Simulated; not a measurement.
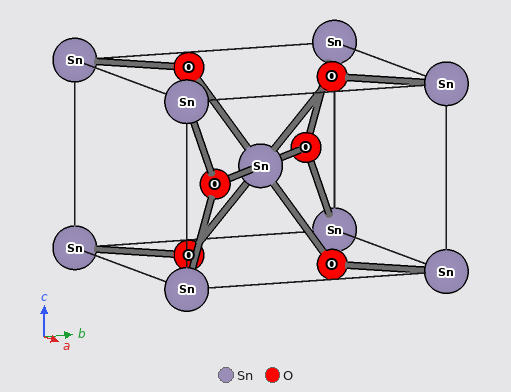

View slightly off an axis, drawn as a ball-and-stick model. The parallelepiped is the conventional unit cell. Cell: a = 4.80 Å, b = 4.80 Å, c = 3.23 Å, α = 90.00°, β = 90.00°, γ = 90.00°.

The structure is a structure as deposited in the Crystallography Open Database, scaled to 104.0 % of the listed volume; no relaxation was done. It went into a calculation with the program.

**In words:**

Its composition is SnO2. The structure has P4_2/mnm (No. 136) symmetry and a primitive tetragonal lattice. Among the common structure types it is rutile. Content of the cell: 2 Sn, 4 O (Z = 2). The Sn atoms are each bonded to six O in a distorted octahedral arrangement at about 2.1 Å. About every O there are three Sn at about 2.1 Å. The bonds build a three-dimensional framework.

The numbers come from an electronic-structure code, DFT, PAW plane waves, PBEsol, using a basis cut at 420 eV, 5×5×8 k-mesh, cold smearing of 0.014 eV, no spin polarisation.

**Metal or not?**

A semiconductor at this level, with a gap of 0.74 eV on the k-mesh.

**What charge does Bader's analysis assign to each element?**

Sn +2.45 e; O -1.22 e.

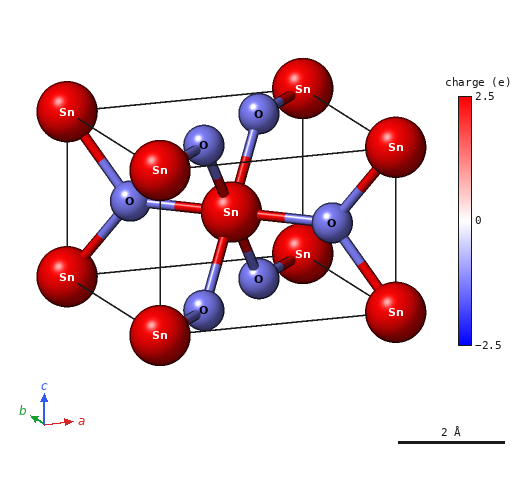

The atoms coloured by those charges. The run's cell of 6 atoms is drawn.

**Are forces and stress small enough to call this relaxed?**

No. The largest force is 0.06 eV/Å, on O. The pressure is -3.3 GPa, so the cell would contract.

Time and hardware: the run behind this (6 atoms in its input) took 81 s of wall time on one thread (processor not recorded). The program was a development build.
